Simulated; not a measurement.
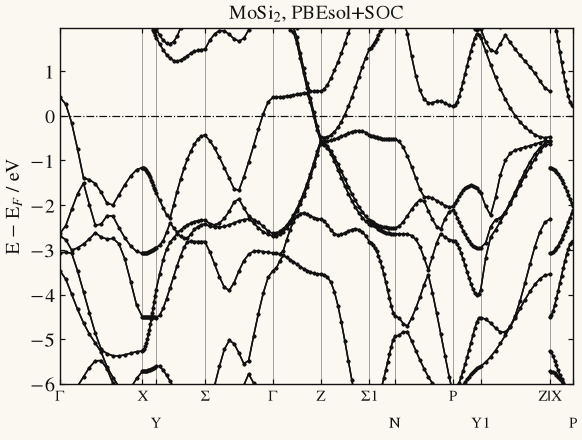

Band structure of MoSi₂, space group I4/mmm (No. 139), 3 atoms in the primitive cell (a = 3.200 Å, c = 7.861 Å (tetragonal axes)). Method: PBEsol, built-in PAW, spin-orbit coupling, no magnetisation, 12×12×12 k mesh, 420 eV cutoff, Fermi-Dirac smearing of 0.05 eV. Energies are counted from the Fermi level.

A metal: 4 spinor bands cross the Fermi level along this path (the two partners of a degenerate pair count as two). The last band that the electron count would fill rises to 0.51 eV above the Fermi level between Γ and Z, leaving holes there, and the next band dips to 0.49 eV below it between Y1 and Z, holding electrons: an overlap of 1.00 eV. Bands cross the Fermi level on Γ–X, Σ–Γ, Γ–Z, Z–Σ1 and Y1–Z, and not on X–Y, Y–Σ, Σ1–N, N–P, P–Y1 and X–P. At Σ the nearest levels lie 0.43 eV below and 1.48 eV above the Fermi level.

The PAW data sets were made with another functional. In reduced coordinates of the cell that was run, X is (0, 0, 0.5), Y is (−0.083, 0.083, 0.5), Σ is (−0.291, 0.291, 0.291), Z is (0.5, 0.5, −0.5), Σ1 is (0.291, 0.709, −0.291), N is (0, 0.5, 0), P is (0.25, 0.25, 0.25) and Y1 is (0.5, 0.5, −0.083).

Timing: the PBEsol band structure with spin-orbit coupling behind this (3 atoms in its input) needed 44 s of wall time on 2 threads of Arm Neoverse V1, with a peak memory of 0.65 GiB. Command: `dft run input.yaml --threads 2 --pin off --max-ram 5632MiB --backend cpu --events-out ev --progress --plain --runs-dir out`. The host was shared with other jobs. The program was a development build.
